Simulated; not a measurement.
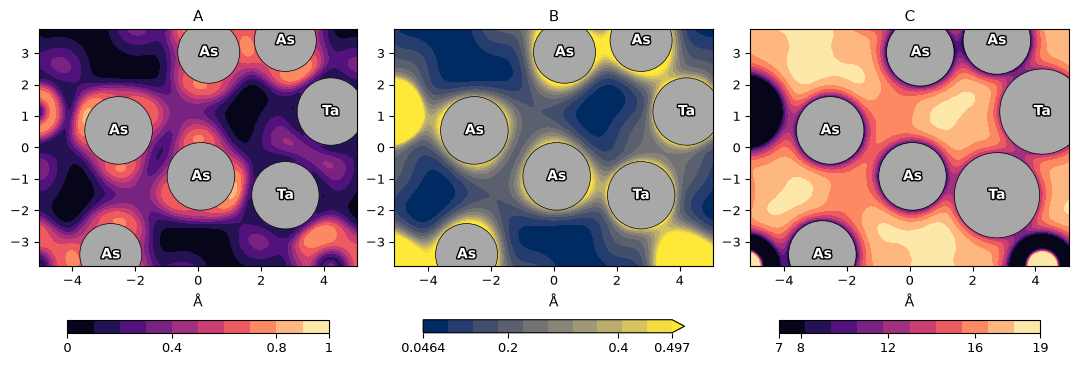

TaAs2: 3 fields on the (010) plane of the conventional cell, with unlabelled colour scales. Grey discs cover the atomic cores.

Space group C2/m; a structure from a database of computed crystals, not necessarily the ambient phase.

Computed with DFT PBE, scalar-relativistic, plane waves, PAW.

Input file:

```
crystal:
  lattice:
    - [4.6837499799, -1.7099527151, 0.0]
    - [4.6837499799, 1.7099527151, 0.0]
    - [-3.8745666132, 0.0, 6.7702723144]
  atoms:
    - { symbol: As, position: [0.13975319, 0.13975319, 0.52783753] }
    - { symbol: As, position: [0.86024681, 0.86024681, 0.47216247] }
    - { symbol: As, position: [0.5943456, 0.5943456, 0.89408287] }
    - { symbol: As, position: [0.4056544, 0.4056544, 0.10591713] }
    - { symbol: Ta, position: [0.84251006, 0.84251006, 0.80383671] }
    - { symbol: Ta, position: [0.15748994, 0.15748994, 0.19616329] }
basis:
  ecutwfc: 420
kpoints:
  mp_grid: { grid: [12, 12, 6] }
hamiltonian:
  xc: pbe
scf:
  occupations: { method: gaussian, width: 0.1 }
output:
  forces: true
  stress: true
  eigenvalues: true
  write_density: true
  write_potential: true
  elf: true
  volumetric_format: npy
relax:
  adjacent_minimum: "off"
  f_tol: 0.005
  max_steps: 80
  cell: { stress_tol: 0.05 }
```

Command:

```sh
dft run input.yaml --threads 8 --pin off --max-ram 15360MiB --backend cpu --events-out ev --progress --plain --runs-dir out
```

Below, planes, directions and counts refer to the conventional cell (a = 9.44 Å, b = 3.42 Å, c = 7.84 Å, α = 90.00°, β = 119.71°, γ = 90.00°).

The fields are those of the run's last geometry, not of the input's.

**The panels show electron localisation function, electrostatic potential energy of an electron and valence pseudo-density in some order. Assign them.**

Panel A: electron localisation function. Panel B: valence pseudo-density. Panel C: electrostatic potential energy of an electron (low next to the atoms, rising into the space between them). From the grid: As–As (2.46 Å): ρ is about 0.54 e/Å³ halfway; the ELF peaks at about 0.75 between the atoms. Ta–As (2.68 Å): the density is about 0.42 e/Å³ at the midpoint; the ELF peaks at about 0.80 between the atoms.

Time and hardware: a run of the PBE cell relaxation behind this (6 atoms in its input) took 2.1 min (wall time) on 8 threads of Intel Xeon at 2.5 GHz (Skylake/Cascade Lake), with a peak memory of 1.4 GiB. The host was shared, so the time is rough. The program was a development build.
